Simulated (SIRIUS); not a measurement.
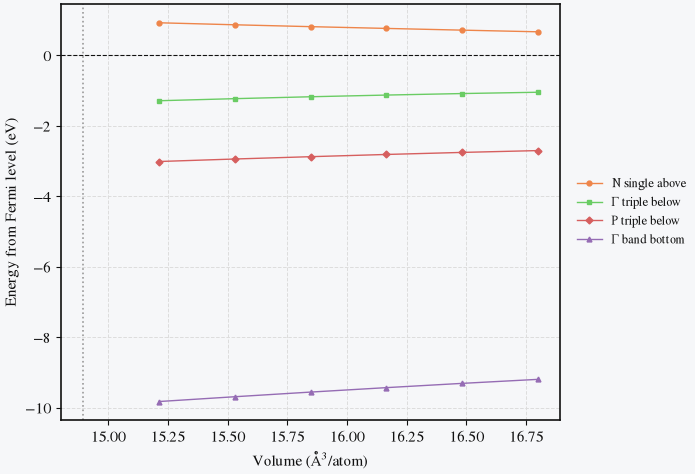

Levels at named k points against volume, from the Fermi level of each run. Each is named by its point, its degeneracy (spin aside) and its side of the Fermi level at the middle volume, where it is the nearest level on that side; the band bottom is the lowest valence level above the core-like shells. One run is left out (dotted line).

System: bcc W, space group Im-3m (No. 229), 1 atom in the primitive cell. The cell is scaled at fixed shape and fractional positions; at the middle volume, cubic a = 3.165 Å. SIRIUS; WC, all-electron FP-LAPW, no spin polarisation, no spin-orbit coupling, 12×12×12 k mesh, Fermi-Dirac smearing of 0.05 eV.

| volume | N single above (eV) | Γ triple below (eV) | P triple below (eV) | Γ band bottom (eV) |
| --- | --- | --- | --- | --- |
| 15.21 Å³/atom | 0.93 | −1.29 | −3.01 | −9.83 |
| 15.53 Å³/atom | 0.87 | −1.23 | −2.94 | −9.69 |
| 15.85 Å³/atom | 0.81 | −1.18 | −2.88 | −9.56 |
| 16.16 Å³/atom | 0.77 | −1.13 | −2.81 | −9.43 |
| 16.48 Å³/atom | 0.72 | −1.08 | −2.75 | −9.31 |
| 16.80 Å³/atom | 0.67 | −1.05 | −2.70 | −9.20 |

Question: Estimate the levels at 14.90 Å³/atom.

Answer: Fits against the logarithm of the volume give +0.98 eV for N single above, −1.33 eV for Γ triple below, −3.07 eV for P triple below and −9.96 eV for Γ band bottom. The run gives +0.99, −1.35, −3.08 and −9.96 eV; the largest miss is 0.02 eV.

Question: How does the occupied bandwidth scale with volume?

Answer: The Fermi level lies 9.96 eV above the band bottom at the smallest volume and 9.20 eV at the largest, a power law of about V^−0.67.

Spin-orbit coupling is left out, which matters for W. The Fermi level is that of this mesh and smearing.

Cost: 7 timed runs behind this (WC equation of state) took 43 to 44 s of wall time each (median 44 s), on one thread of Arm Neoverse V1. The hosts were shared with other jobs, which can slow a run.
